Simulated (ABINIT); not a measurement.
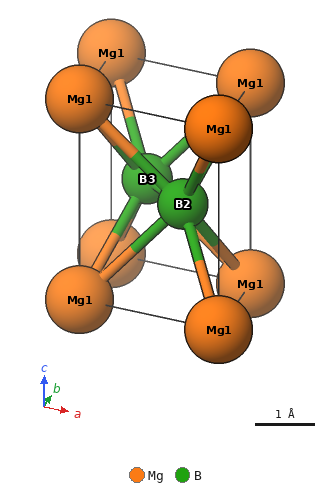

**Figure 1.** The starting structure (ball-and-stick view of the cell of the calculation, seen slightly off an axis; atoms are numbered from 1 in the order of the input). An atom can appear more than once, as a periodic image. Near neighbours in the periodic cell (some may lie outside the picture): Mg has 12 B at 2.51 Å; B has 3 B at 1.78 Å and 6 Mg at 2.51 Å.

# MgB$_{2}$: geometry relaxation (part 1 of 3)

The run: geometry relaxation of MgB$_{2}$ (P6/mmm, 3 atoms in the cell). Method and program: Kohn-Sham DFT of a periodic cell, PBE, JTH PAW PBE v2.0, no spin polarisation (ABINIT 10.8.3).

The structure derives from an entry of the Crystallography Open Database.

Log
```
.Version 10.8.3 of ABINIT
 Symmetries : space group P6/m m m (#191); Bravais hP (primitive hexag.)
================================================================================
 Values of the parameters that define the memory need of the present run
     intxc =       0    ionmov =       2      iscf =      17    lmnmax =       8
     lnmax =       4     mgfft =      30  mpssoang =       2    mqgrid =    3001
     natom =       3  nloc_mem =       2    nspden =       1   nspinor =       1
    nsppol =       1      nsym =      24    n1xccc =       1    ntypat =       2
    occopt =       3   xclevel =       2
       mpw =         992          nfft =       21870          nkpt =          70
 PAW method is used; the additional fine FFT grid is defined by:
   mgfftf=        40    nfftf =     51840
================================================================================
================================================================================

--------------------------------------------------------------------------------
------------- Echo of variables that govern the present computation ------------
--------------------------------------------------------------------------------
 -outvars: echo values of preprocessed input variables --------
            acell      5.8298050945E+00  5.8298050945E+00  6.6575051371E+00 Bohr
              amu      2.43050000E+01  1.08110000E+01
          chkprim           0
      chksymtnons           0
          dilatmx      1.08000000E+00
             ecut      1.90000000E+01 Hartree
           ecutsm      5.00000000E-01 Hartree
           ionmov           2
                       outvar_i_n : Printing only first  50 k-points.
              ixc          11
                       outvar_i_n : Printing only first  50 k-points.
         kptrlatt       10    0    0      0   10    0      0    0    8
          kptrlen      5.32600411E+01
            natom           3
            nband          12
            ngfft          27      27      30
          ngfftdg          36      36      40
             nkpt          70
            nstep         100
             nsym          24
            ntime          60
           ntypat           2
                       prtocc : prtvol=0, do not print more k-points.
           occopt           3
          optcell           2
        pawecutdg      3.80000000E+01 Hartree
          pawovlp     -1.0000000000E+00
         pawxcdev           0
           prtden           0
        prtebands           0
           prteig           0
            prtwf           0
            rprim      1.0000000000E+00  0.0000000000E+00  0.0000000000E+00
                      -5.0000000000E-01  8.6602540380E-01  0.0000000000E+00
                       0.0000000000E+00  0.0000000000E+00  1.0000000000E+00
          spgroup         191
        strtarget     -3.39893100E-04 -3.39893100E-04 -3.39893100E-04
                       0.00000000E+00  0.00000000E+00  0.00000000E+00
           tolmxf      5.00000000E-04
           tolsym      1.00000000E-06
           tolvrs      1.00000000E-09
           tsmear      1.83746611E-03 Hartree
            typat      1  2  2
           useylm           1
                       outvars : Printing only first  50 k-points.
           xangst      0.0000000000E+00  0.0000000000E+00  0.0000000000E+00
                       1.5424999990E+00  8.9056278964E-01  1.7614999988E+00
                      -7.9179545087E-18  1.7811255793E+00  1.7614999988E+00
            xcart      0.0000000000E+00  0.0000000000E+00  0.0000000000E+00
                       2.9149025472E+00  1.6829197703E+00  3.3287525686E+00
                      -1.4962765499E-17  3.3658395407E+00  3.3287525686E+00
             xred      0.0000000000E+00  0.0000000000E+00  0.0000000000E+00
                       6.6666666667E-01  3.3333333333E-01  5.0000000000E-01
                       3.3333333333E-01  6.6666666667E-01  5.0000000000E-01
            znucl       12.00000    5.00000

================================================================================

 chkinp: Checking input parameters for consistency.

================================================================================
== DATASET  1 ==================================================================

--- !DatasetInfo
iteration_state: {dtset: 1, }
dimensions: {natom: 3, nkpt: 70, mband: 12, nsppol: 1, nspinor: 1, nspden: 1, mpw: 992, }
cutoff_energies: {ecut:  19.0, pawecutdg:  38.0, }
electrons: {nelect:   1.60000000E+01, charge:   0.00000000E+00, occopt:   3.00000000E+00, tsmear:   1.83746611E-03, }
meta: {optdriver: 0, ionmov: 2, optcell: 2, iscf: 17, paral_kgb: 0, }
...

 Exchange-correlation functional for the present dataset will be:
  GGA: Perdew-Burke-Ernzerhof functional - ixc=11
  J.P.Perdew, K.Burke, M.Ernzerhof, PRL 77, 3865 (1996)

 Real(R)+Recip(G) space primitive vectors, cartesian coordinates (Bohr,Bohr^-1):
 R(1)=  5.8298051  0.0000000  0.0000000  G(1)=  0.1715323  0.0990342  0.0000000
 R(2)= -2.9149025  5.0487593  0.0000000  G(2)=  0.0000000  0.1980685  0.0000000
 R(3)=  0.0000000  0.0000000  6.6575051  G(3)=  0.0000000  0.0000000  0.1502064
 Unit cell volume ucvol=  1.9595223E+02 bohr^3
 Angles (23,13,12)=  9.00000000E+01  9.00000000E+01  1.20000000E+02 degrees

 Coarse grid specifications (used for wave-functions):

 getcut: wavevector=  0.0000  0.0000  0.0000  ngfft=  27  27  30
         ecut(hartree)=     22.162   => boxcut(ratio)=   2.10660

 Fine grid specifications (used for densities):

 getcut: wavevector=  0.0000  0.0000  0.0000  ngfft=  36  36  40
         ecut(hartree)=     44.323   => boxcut(ratio)=   2.00479

--- Pseudopotential description ------------------------------------------------
- pspini: atom type   1  psp file is ./Mg.GGA_PBE-JTH.xml
 Pseudopotential format is: paw10
 basis_size (lnmax)=  4 (lmn_size=  8), orbitals=   0   0   1   1
 Spheres core radius: rc_sph= 1.90157919
 Shapefunction is SIN type: shapef(r)=[sin(pi*r/rshp)/(pi*r/rshp)]**2
 Radius for shape functions =  1.70710089
 Compensation charge density is not taken into account in XC energy/potential

- pspini: atom type   2  psp file is ./B.GGA_PBE-JTH.xml
 Pseudopotential format is: paw10
 basis_size (lnmax)=  4 (lmn_size=  8), orbitals=   0   0   1   1
 Spheres core radius: rc_sph= 1.70616958
 Shapefunction is SIN type: shapef(r)=[sin(pi*r/rshp)/(pi*r/rshp)]**2
 Radius for shape functions =  1.40269776
 Compensation charge density is not taken into account in XC energy/potential

   3.19844030E+02                                ecore*ucvol(ha*bohr**3)
--------------------------------------------------------------------------------

================================================================================

=== [ionmov= 2] Broyden-Fletcher-Goldfarb-Shanno method (forces)
================================================================================

--- Iteration: ( 1/60) Internal Cycle: (1/1)
--------------------------------------------------------------------------------

---SELF-CONSISTENT-FIELD CONVERGENCE--------------------------------------------

--- !BeginCycle
iteration_state: {dtset: 1, itime: 1, icycle: 1, }
solver: {iscf: 17, nstep: 100, nline: 4, wfoptalg: 10, }
tolerances: {tolvrs: 1.00E-09, }
...

     iter   Etot(hartree)      deltaE(h)  residm     nres2
 ETOT  1  -67.792947942917    -6.779E+01 9.780E+00 6.712E+00
 ETOT  2  -69.328961233357    -1.536E+00 3.157E-02 2.049E+00
 ETOT  3  -69.312769445681     1.619E-02 2.055E-02 2.202E-01
 ETOT  4  -69.312088041237     6.814E-04 1.341E-03 1.861E-02
 ETOT  5  -69.312133626779    -4.559E-05 8.578E-04 2.796E-03
 ETOT  6  -69.312117340731     1.629E-05 2.725E-04 4.134E-05
 ETOT  7  -69.312117632995    -2.923E-07 8.507E-05 1.318E-05
 ETOT  8  -69.312117627637     5.358E-09 1.435E-04 3.819E-07
 ETOT  9  -69.312117625108     2.529E-09 4.132E-05 1.626E-08
 ETOT 10  -69.312117625168    -5.997E-11 8.595E-05 1.512E-09
 ETOT 11  -69.312117625162     6.608E-12 2.571E-05 1.104E-10

 At SCF step   11       nres2   =  1.10E-10 < tolvrs=  1.00E-09 =>converged.

 Cartesian components of stress tensor (hartree/bohr^3)
  sigma(1 1)=  2.75733813E-05  sigma(3 2)=  0.00000000E+00
  sigma(2 2)=  2.75733810E-05  sigma(3 1)=  0.00000000E+00
  sigma(3 3)=  2.42687095E-05  sigma(2 1)=  0.00000000E+00

--- !ResultsGS
iteration_state: {dtset: 1, itime: 1, icycle: 1, }
comment   : Summary of ground state results
lattice_vectors:
- [  5.8298051,   0.0000000,   0.0000000, ]
- [ -2.9149025,   5.0487593,   0.0000000, ]
- [  0.0000000,   0.0000000,   6.6575051, ]
lattice_lengths: [   5.82981,    5.82981,    6.65751, ]
lattice_angles: [ 90.000,  90.000, 120.000, ] # degrees, (23, 13, 12)
lattice_volume:   1.9595223E+02
convergence: {deltae:  6.608E-12, res2:  1.104E-10, residm:  2.571E-05, diffor: null, }
etotal    :  -6.93121176E+01
entropy   :   0.00000000E+00
fermie    :   2.58747204E-01
cartesian_stress_tensor: # hartree/bohr^3
- [  2.75733813E-05,   0.00000000E+00,   0.00000000E+00, ]
- [  0.00000000E+00,   2.75733810E-05,   0.00000000E+00, ]
- [  0.00000000E+00,   0.00000000E+00,   2.42687095E-05, ]
pressure_GPa:  -7.7883E-01
xred      :
- [  0.0000E+00,   0.0000E+00,   0.0000E+00, Mg]
- [  6.6667E-01,   3.3333E-01,   5.0000E-01,  B]
- [  3.3333E-01,   6.6667E-01,   5.0000E-01,  B]
cartesian_forces: # hartree/bohr
- [ -1.53958562E-29,  -8.88880171E-30,  -0.00000000E+00, ]
- [ -1.53958562E-29,   1.51109629E-28,  -0.00000000E+00, ]
- [  3.07917124E-29,  -1.42220827E-28,  -0.00000000E+00, ]
force_length_stats: {min:   1.77776034E-29, max:   1.51891910E-28, mean:   1.05061823E-28, }
...

 Integrated electronic density in atomic spheres:
 ------------------------------------------------
 Atom  Sphere_radius  Integrated_density
    1        1.90158          8.26387665
    2        1.70617          1.81804296
    3        1.70617          1.81804296

---OUTPUT-----------------------------------------------------------------------

 Cartesian coordinates (xcart) [bohr]
  0.00000000000000E+00  0.00000000000000E+00  0.00000000000000E+00
  2.91490254725000E+00  1.68291977034655E+00  3.32875256855000E+00
 -1.49627654988383E-17  3.36583954069311E+00  3.32875256855000E+00
 Reduced coordinates (xred)
  0.00000000000000E+00  0.00000000000000E+00  0.00000000000000E+00
  6.66666666666666E-01  3.33333333333333E-01  5.00000000000000E-01
  3.33333333333333E-01  6.66666666666666E-01  5.00000000000000E-01
 Cartesian forces (fcart) [Ha/bohr]; max,rms= 1.51110E-28 7.03658E-29 (free atoms)
 -1.53958561764767E-29 -8.88880170773384E-30 -0.00000000000000E+00
 -1.53958561764767E-29  1.51109629031475E-28 -0.00000000000000E+00
  3.07917123529533E-29 -1.42220827323741E-28 -0.00000000000000E+00
 Gradient of E wrt nuclear positions in reduced coordinates (gred)
  8.97548407718129E-29 -8.60169427860107E-45  0.00000000000000E+00
  8.97548407718129E-29 -8.07793566946316E-28 -0.00000000000000E+00
 -1.79509681543626E-28  8.07793566946316E-28 -0.00000000000000E+00
 Scale of Primitive Cell (acell) [bohr]
  5.82980509450000E+00  5.82980509450000E+00  6.65750513710000E+00
 Real space primitive translations (rprimd) [bohr]
  5.82980509450000E+00  0.00000000000000E+00  0.00000000000000E+00
 -2.91490254725000E+00  5.04875931103966E+00  0.00000000000000E+00
  0.00000000000000E+00  0.00000000000000E+00  6.65750513710000E+00
 Unitary Cell Volume (ucvol) [Bohr^3]=  1.95952231125842E+02
 Angles (23,13,12)= [degrees]
  9.00000000000000E+01  9.00000000000000E+01  1.19999999999554E+02
 Lengths [Bohr]
  5.82980509450000E+00  5.82980509457857E+00  6.65750513710000E+00
 Stress tensor in cartesian coordinates (strten) [Ha/bohr^3]
  2.75733812590325E-05  0.00000000000000E+00  0.00000000000000E+00
  0.00000000000000E+00  2.75733809586912E-05  0.00000000000000E+00
  0.00000000000000E+00  0.00000000000000E+00  2.42687094967556E-05
 Total energy (etotal) [Ha]= -6.93121176251618E+01

--- Iteration: ( 2/60) Internal Cycle: (1/1)
--------------------------------------------------------------------------------

---SELF-CONSISTENT-FIELD CONVERGENCE--------------------------------------------

--- !BeginCycle
iteration_state: {dtset: 1, itime: 2, icycle: 1, }
solver: {iscf: 17, nstep: 100, nline: 4, wfoptalg: 10, }
tolerances: {tolvrs: 1.00E-09, }
...

     iter   Etot(hartree)      deltaE(h)  residm     nres2
 ETOT  1  -69.315732815337    -6.932E+01 1.015E+00 1.454E+00
 ETOT  2  -69.312334126285     3.399E-03 2.275E-01 1.806E-01
 ETOT  3  -69.311828224171     5.059E-04 5.608E-04 3.041E-02
 ETOT  4  -69.311730075620     9.815E-05 9.626E-04 5.581E-04
 ETOT  5  -69.311729866730     2.089E-07 2.208E-04 2.052E-05
 ETOT  6  -69.311729913944    -4.721E-08 3.376E-04 5.289E-07
 ETOT  7  -69.311729914859    -9.145E-10 5.624E-05 1.918E-08
 ETOT  8  -69.311729914828     3.119E-11 8.091E-05 2.172E-09
 ETOT  9  -69.311729914790     3.745E-11 3.355E-05 5.905E-11

 At SCF step    9       nres2   =  5.91E-11 < tolvrs=  1.00E-09 =>converged.

 Cartesian components of stress tensor (hartree/bohr^3)
  sigma(1 1)= -1.74381112E-04  sigma(3 2)=  0.00000000E+00
  sigma(2 2)= -1.74381113E-04  sigma(3 1)=  0.00000000E+00
  sigma(3 3)= -1.08783262E-04  sigma(2 1)=  0.00000000E+00

--- !ResultsGS
iteration_state: {dtset: 1, itime: 2, icycle: 1, }
comment   : Summary of ground state results
lattice_vectors:
- [  5.7655374,   0.0000000,   0.0000000, ]
- [ -2.8827687,   4.9931018,   0.0000000, ]
- [  0.0000000,   0.0000000,   6.5847729, ]
lattice_lengths: [   5.76554,    5.76554,    6.58477, ]
lattice_angles: [ 90.000,  90.000, 120.000, ] # degrees, (23, 13, 12)
lattice_volume:   1.8956188E+02
convergence: {deltae:  3.745E-11, res2:  5.905E-11, residm:  3.355E-05, diffor: null, }
etotal    :  -6.93117299E+01
entropy   :   0.00000000E+00
fermie    :   2.69649752E-01
cartesian_stress_tensor: # hartree/bohr^3
- [ -1.74381112E-04,   0.00000000E+00,   0.00000000E+00, ]
- [  0.00000000E+00,  -1.74381113E-04,   0.00000000E+00, ]
- [  0.00000000E+00,   0.00000000E+00,  -1.08783262E-04, ]
pressure_GPa:   4.4872E+00
xred      :
- [ -3.5212E-30,  -1.7606E-30,   0.0000E+00, Mg]
- [  6.6667E-01,   3.3333E-01,   5.0000E-01,  B]
- [  3.3333E-01,   6.6667E-01,   5.0000E-01,  B]
cartesian_forces: # hartree/bohr
- [ -7.78373595E-29,  -4.49394205E-29,  -0.00000000E+00, ]
- [  6.22698876E-29,  -1.79757682E-29,  -0.00000000E+00, ]
- [  1.55674719E-29,   6.29151886E-29,  -0.00000000E+00, ]
force_length_stats: {min:   6.48125539E-29, max:   8.98788409E-29, mean:   7.31679829E-29, }
...

 Integrated electronic density in atomic spheres:
 ------------------------------------------------
 Atom  Sphere_radius  Integrated_density
    1        1.90158          8.27232183
    2        1.70617          1.86493370
    3        1.70617          1.86493370
```

Command: `abinit run.abi > log 2>&1`.
